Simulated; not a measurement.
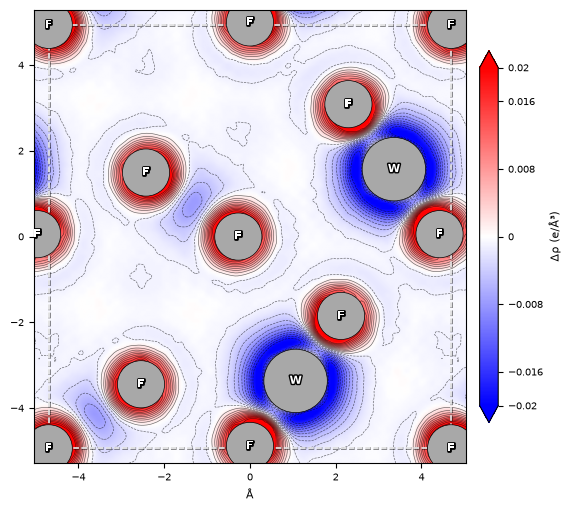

WF6. Difference of the valence pseudo-densities of two functionals at the same geometry, on the (011) plane of the calculation cell: r2SCAN less PBE.

Both computed with an electronic-structure code (plane waves, PAW), on the same k-point mesh. Grey discs cover the atomic cores.

```cif
data_structure
_symmetry_space_group_name_H-M 'P 1'
_symmetry_Int_Tables_number 1
_cell_length_a 9.3851
_cell_length_b 8.5387
_cell_length_c 4.9624
_cell_angle_alpha 90.000
_cell_angle_beta 90.000
_cell_angle_gamma 90.000
_cell_volume 397.67
loop_
_atom_site_label
_atom_site_type_symbol
_atom_site_fract_x
_atom_site_fract_y
_atom_site_fract_z
_atom_site_occupancy
W1 W 0.37213 0.75000 0.58301 1
W2 W 0.12787 0.25000 0.08301 1
W3 W 0.62787 0.25000 0.41699 1
W4 W 0.87213 0.75000 0.91699 1
F1 F 0.74086 0.40338 0.57076 1
F2 F 0.75914 0.59662 0.07076 1
F3 F 0.25914 0.90338 0.42924 1
F4 F 0.24086 0.09662 0.92924 1
F5 F 0.98776 0.75000 0.21923 1
F6 F 0.51224 0.25000 0.71923 1
F7 F 0.01224 0.25000 0.78077 1
F8 F 0.48776 0.75000 0.28077 1
F9 F 0.75623 0.75000 0.61440 1
F10 F 0.74377 0.25000 0.11440 1
F11 F 0.24377 0.25000 0.38560 1
F12 F 0.25623 0.75000 0.88560 1
F13 F 0.98556 0.90273 0.76132 1
F14 F 0.51444 0.09727 0.26132 1
F15 F 0.01444 0.40273 0.23868 1
F16 F 0.48556 0.59727 0.73868 1
F17 F 0.01444 0.09727 0.23868 1
F18 F 0.48556 0.90273 0.73868 1
F19 F 0.98556 0.59727 0.76132 1
F20 F 0.51444 0.40273 0.26132 1
F21 F 0.75914 0.90338 0.07076 1
F22 F 0.74086 0.09662 0.57076 1
F23 F 0.24086 0.40338 0.92924 1
F24 F 0.25914 0.59662 0.42924 1
```

**What does the difference map show?**

Against PBE, r2SCAN gives less density around W (−0.009 e/Å³ on average at 1.1 Å from the nucleus), more density around F (+0.011 e/Å³ on average at 0.7 Å from the nucleus) and a change of −0.007 e/Å³ at the midpoint of W–F.

Run times: of two timed runs behind this (inputs of 28 atoms), the shorter needed 39 s of wall time and the longer 63 s, on 4 threads of Intel Xeon Platinum 8259CL (Skylake/Cascade Lake). Launch command: `dft run input.yaml --threads 4 --pin off --max-ram 8192MiB --backend cpu --events-out ev --progress --plain --runs-dir out`. The hosts were shared with other jobs. The program was a development build.
